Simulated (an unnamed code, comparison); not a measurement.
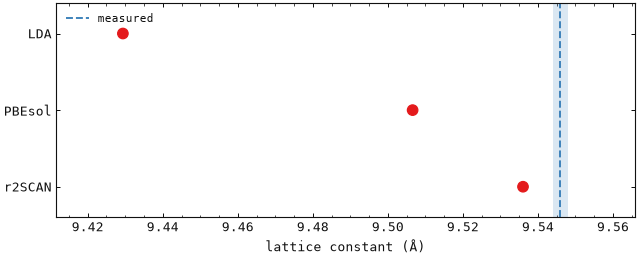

Method: density functional and related methods for the ideal system with static nuclei, beside a published experiment (unnamed code).

Figure. Lattice constant c (I4/mmm, standard setting) by several levels of theory beside the measured value for YRu₂Si₂, space group I4/mmm (No. 139). The band shows the stated uncertainty of the measurement.

The measurement: quoted experimental structure.

Settings: LDA: 420 eV, k mesh 12×12×12, own relaxed cell; PBEsol: 420 eV, k mesh 12×12×12, own relaxed cell; r2SCAN: 500 eV, k mesh 12×12×12, own relaxed cell.

The measured value is 9.546 ± 0.002 Å. Nearest: r2SCAN. From nearest to farthest: r2SCAN 9.536 (−0.1 %); PBEsol 9.507 (−0.4 %); LDA 9.429 (−1.2 %) (values in Å). All levels lie below the measurement.

Note: measured value quoted from an earlier experiment; about the measurement: Literature value from cited reference; measurement temperature not stated; about the measurement and the calculation: same quantity of the same phase; measurement temperature not stated, computed static.

Notes kept with the whole set of runs made for this paper; some concern runs or levels that aren't shown here:
- Levels not marked +SOC leave out spin-orbit coupling, which matters for the bands of elements this heavy.
- A check of the database entry that serves as start cell says: ideal inner coordinates, not refined. It is no reference to that extent; relaxed levels don't depend on it.
- Plain PBE (with or without D3, U or spin-orbit coupling) is not among the levels shown.

Wall times with 5 atoms in the input, where recorded: LDA single point, 2.7 s; PBEsol single point, 16 s; LDA cell relaxation (2 runs), 10 to 57 s each; r2SCAN single point, 36 s; PBEsol cell relaxation (2 runs), 74 s to 4.1 min each; r2SCAN cell relaxation (2 runs), 2.3 to 6.8 min each. They ran on 2 threads of Intel Xeon Platinum 8259CL (Skylake/Cascade Lake) or Intel Xeon at 2.5 GHz (Skylake/Cascade Lake). This isn't a like-for-like benchmark. The hosts were shared, so the times are rough. The unnamed code was a development build.
